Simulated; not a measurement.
Consider Si2Mo.

The calculation's input:

```
crystal:
  lattice:
    - [-4.5839769341, 0.0, 0.0]
    - [2.2919884671, -3.9698404753, 0.0]
    - [0.0, 0.0, 13.1536827382]
  atoms:
    - { symbol: Si, position: [0.836139628, 0.163860372, 0.4166666667] }
    - { symbol: Si, position: [0.836139628, 0.163860372, 0.9166666667] }
    - { symbol: Si, position: [0.672279256, 0.836139628, 0.0833333333] }
    - { symbol: Si, position: [0.672279256, 0.836139628, 0.5833333333] }
    - { symbol: Si, position: [0.163860372, 0.327720744, 0.25] }
    - { symbol: Si, position: [0.163860372, 0.327720744, 0.75] }
    - { symbol: Si, position: [0.163860372, 0.836139628, 0.4166666667] }
    - { symbol: Si, position: [0.163860372, 0.836139628, 0.9166666667] }
    - { symbol: Si, position: [0.327720744, 0.163860372, 0.0833333333] }
    - { symbol: Si, position: [0.327720744, 0.163860372, 0.5833333333] }
    - { symbol: Si, position: [0.836139628, 0.672279256, 0.25] }
    - { symbol: Si, position: [0.836139628, 0.672279256, 0.75] }
    - { symbol: Mo, position: [0.5, 0.0, 0.25] }
    - { symbol: Mo, position: [0.5, 0.0, 0.75] }
    - { symbol: Mo, position: [0.0, 0.5, 0.0833333333] }
    - { symbol: Mo, position: [0.0, 0.5, 0.5833333333] }
    - { symbol: Mo, position: [0.5, 0.5, 0.4166666667] }
    - { symbol: Mo, position: [0.5, 0.5, 0.9166666667] }
basis:
  ecutwfc: 500
kpoints:
  mp_grid: { grid: [8, 8, 3] }
hamiltonian:
  xc: r2scan
scf:
  occupations: { method: gaussian, width: 0.03 }
output:
  forces: true
  stress: true
  eigenvalues: true
  write_density: true
  write_potential: true
  elf: true
  volumetric_format: npy
```

Command:

```sh
dft run input.yaml --threads 2 --pin off --max-ram 5120MiB --backend cpu --events-out ev --progress --plain --runs-dir out
```

Space group P6₂22; a structure from a database of computed crystals, not necessarily the ambient phase; computed without spin polarisation.

Method: DFT r2SCAN, scalar-relativistic, plane waves, PAW.

Question: What will maps of the valence pseudo-density and electron localisation function show?

Answer: Si–Mo (2.64 Å): ρ at the midpoint is about 0.39 e/Å³; the ELF peaks at about 0.75 in the valence shell of Si, 0.9 Å from its nucleus, and is about 0.40 at the midpoint.
Si–Si (2.67 Å): ρ is about 0.3 e/Å³ halfway; the ELF peaks at about 0.55 in the valence shell of Si, 1.0 Å from its nucleus, and is about 0.50 at the midpoint.

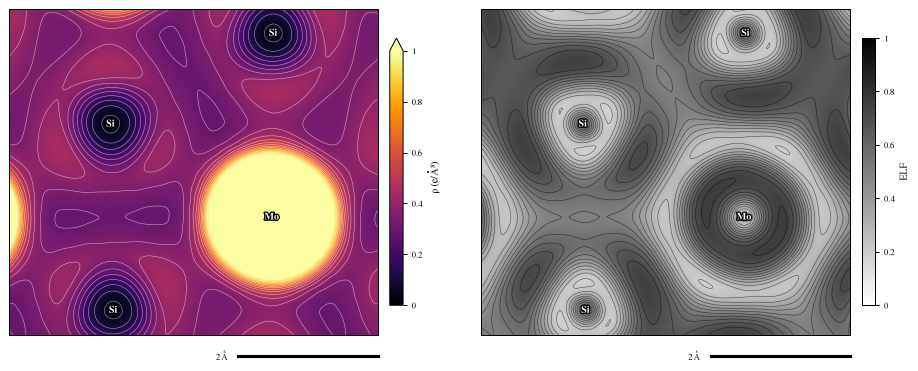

Computed valence pseudo-density and electron localisation function on the (001) plane of the calculation cell, in this order. 

The density is the valence pseudo-density of a PAW calculation; it isn't the true density close to the nuclei.

Time and hardware: the r2SCAN single point behind this (18 atoms in its input) took 40 s on 2 threads of Intel Xeon Platinum 8259CL (Skylake/Cascade Lake), with a peak memory of 1.2 GiB. The host was shared, so the time is rough. The program was a development build.
